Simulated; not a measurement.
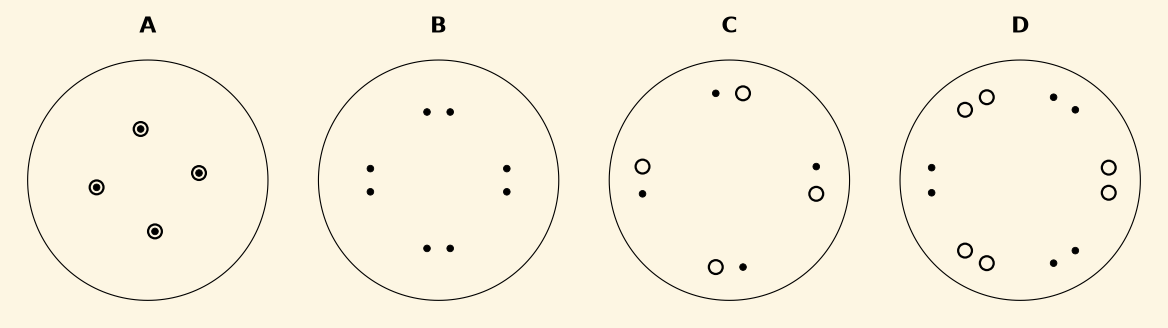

Stereographic projection: filled dots lie in the upper hemisphere, open rings in the lower. Each shows the poles of one general form. The c axis points at the viewer. Computed from the symmetry of the structures below (computed or model cells, partly hypothetical).

### Match each stereogram to its crystal.
1. W, R-3m, No. 166, hexagonal axes
2. Ti4O5, No. 87, I4/m
3. Ge, No. 96, P4_32_12
4. Ti, I4_1md (No. 109)

A is 2 (point group 4/m); B is 4 (point group 4mm); C is 3 (point group 422); D is 1 (point group -3m).

Cost: 4 timed runs behind this took 70 s to 5.7 min of wall time each, on one thread (processor not recorded). The program was a development build.
